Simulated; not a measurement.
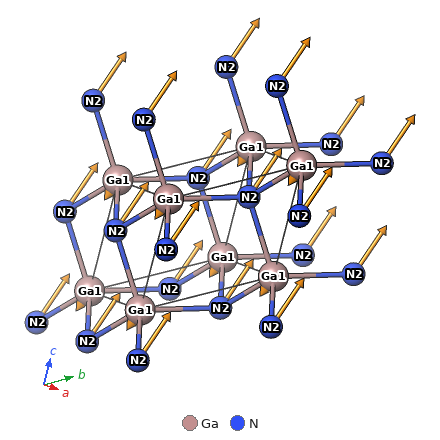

Three computed energy maps of cells of GaN. The picture above is the structure of the first map; orange arrows give the pattern of the mode.

Map 1

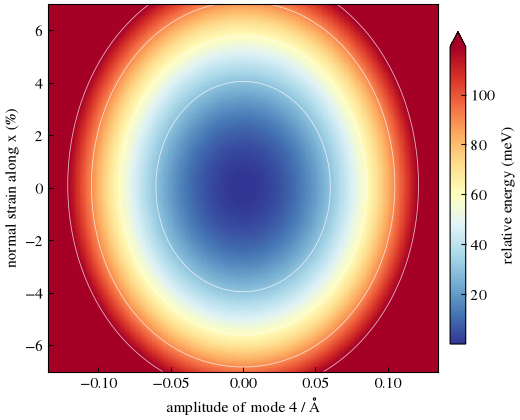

GaN (F-43m, No. 216; 2 atoms in the cell). 
- The energy is mapped over a normal mode and a strain (zone-centre modes of the 2-atom cell of this scan).
- The first coordinate is: amplitude of mode 4 (517 cm⁻¹), largest displacement in the unstrained cell; the second: normal strain along x.
- Nothing is relaxed (the pattern is fixed in fractional coordinates).
- The scan uses an 11 × 7 grid; 42 points were computed and 35 follow by symmetry.
- Points are written as (first, second).
- Energies are in meV per cell, from the lowest grid point.
- These are results of DFT PBE, scalar-relativistic, plane waves, PAW, not measurements. Settings: cutoff 520 eV, k-mesh 10×10×10, gaussian smearing 0.05 eV, no spin polarisation.

In the figure: a smooth colour map with a few white contour lines, one colour for all values above the top of the scale. Between grid points the surface is interpolated.

Map 2

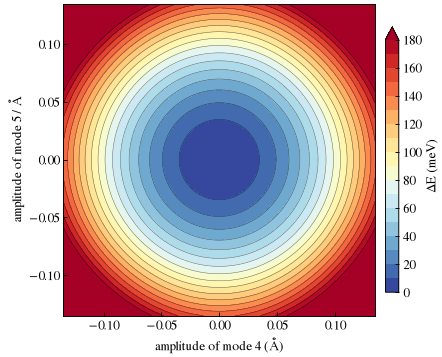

GaN (F-43m, No. 216; 2 atoms in the cell). The energy is mapped over two normal modes frozen in (zone-centre modes of the 2-atom cell of this scan). Coordinates scanned: (1) amplitude of mode 4 (517 cm⁻¹), largest displacement; (2) amplitude of mode 5 (517 cm⁻¹), largest displacement. Nothing is relaxed (the cell and all other modes fixed). Grid: 9 × 9 points; 15 points were computed and 66 follow by symmetry. Points are written as (first, second). Energies: meV per cell, counted from the lowest grid point. The calculation used DFT PBE, scalar-relativistic, plane waves, PAW. Settings: cutoff 520 eV, k-mesh 10×10×10, gaussian smearing 0.05 eV, no spin polarisation.

Drawn: filled contours, one colour for all values above the top of the scale. Between grid points the surface is interpolated.

Map 3

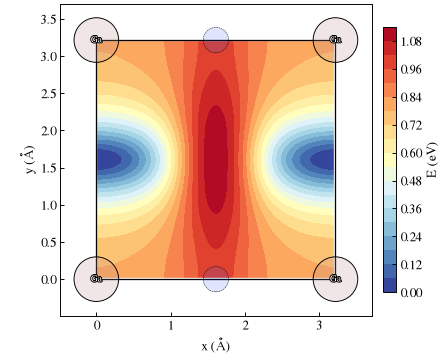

F on a GaN(100) slab cut from the F-43m phase, its upper half relaxed before the scan (6 atoms of substrate and one adsorbate in a 1 × 1 cell). F is moved over the surface cell; relaxed at each place: the height of the adsorbate's atoms; substrate rigid; the origin of the map has the adsorbate above Ga6. Places are given modulo a cell vector. The map is drawn in real space over the plane of the surface. The grid has 8 × 8 points; 25 points were computed and 39 follow by symmetry. All energies are given in eV relative to the lowest grid point. With one adsorbate in each 1 × 1 cell, its nearest image is 3.2 Å away, so neighbouring adsorbates interact. Computed with DFT PBE, scalar-relativistic, plane waves, PAW. Settings: cutoff 420 eV, k-mesh 8×8×1, gaussian smearing 0.05 eV, spin-polarised.

Drawn: filled contours, labelled circles for the atoms of the top layer and small ones for the second layer, the outline of one cell of the plane. Between grid points the surface is interpolated.

> Summarise the maps one by one.

Map 1: The lowest grid point is at (0.000 Å, 0.00 %). It is the only kind of minimum in the scanned range. The highest grid point, (−0.135 Å, −7.00 %), lies 241 meV above the lowest. The gap on the k-mesh is 1.5 eV at the lowest point and runs from 0.8 to 1.8 eV over the map.
Map 2: The lowest grid point is at (0.000 Å, 0.000 Å). No other kind of well shows on this grid. The highest grid point, (−0.135 Å, −0.135 Å), lies 315 meV above the lowest. The gap on the k-mesh is 1.5 eV at the lowest point and runs from 1.3 to 1.5 eV over the map.
Map 3: The lowest grid point is at a bridge site between two Ga atoms, (0/8, 4/8) of the cell vectors. The highest grid point, a fourfold hollow over a third-layer Ga atom, (4/8, 4/8) of the cell vectors, lies 1.13 eV above the lowest. On the interpolated surface the easiest way out of the lowest well to its copy in the next cell or period passes a barrier of about 0.78 eV. At the lowest point the adsorbate has 2 Ga at 1.96 Å as nearest neighbours, at the highest 4 Ga at 2.47 Å. Its relaxed height above the top atom is 1.12 Å at the lowest and 0.97 Å at the highest point.

> Maps 1, 2 start from a relaxed reference structure. Do they show a way to lower its energy?

No. In each of them the reference is the lowest point, within the accuracy of the grid, so it is stable against the distortions scanned (other distortions weren't tried).

Run times: 3 timed runs behind this (inputs of 2 to 7 atoms) took 3.1 to 31 min of wall time each, on 1 to 2 threads of AMD EPYC 9R45 (Zen 5) or Arm Neoverse V1. Launch command of the longest: `dft run input.yaml --threads 2 --pin off --max-ram 6144MiB --backend cpu --events-out ev --progress --plain --runs-dir out`. The hosts were shared, and the program was a development build.
